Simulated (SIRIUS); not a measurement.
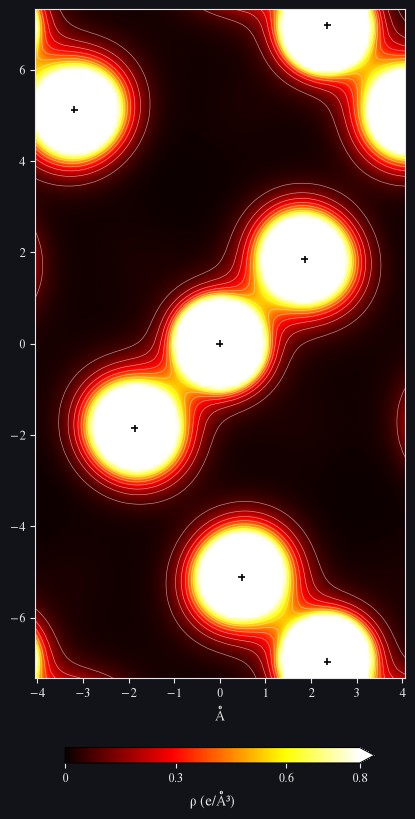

The electron density on a plane through atoms (crosses mark nuclei in the plane).

All numbers below come from Kohn-Sham DFT of a periodic cell, PBEsol, all-electron FP-LAPW in SIRIUS.

Candidates:
A. LiF, a = 4.03 Å, b = 4.03 Å, c = 4.03 Å, α = 90.00°, β = 90.00°, γ = 90.00°. Space group Fm-3m.
B. HgI2, a = 4.73 Å, b = 7.41 Å, c = 13.94 Å, α = 90.00°, β = 90.00°, γ = 90.00°. Space group Cmc2₁.
C. Co, a = 2.47 Å, b = 2.47 Å, c = 8.09 Å, α = 90.00°, β = 90.00°, γ = 120.00°. Space group P6₃/mmc; a cell that goes back to a database of computed crystals (as listed there, or changed since), not necessarily the ambient phase; spin-polarised.

> Which candidate gave the map?

Candidate B: HgI2 on the (100) plane of the conventional cell, which holds Hg and I. Hg–I (2.63 Å): ρ is about 0.53 e/Å³ halfway.

Cost: 3 timed runs behind this (PBEsol single point; inputs of 2 to 6 atoms) needed 31 s to 31 min of wall time each, on 1 to 2 threads of Arm Neoverse V1. The hosts were shared with other jobs.
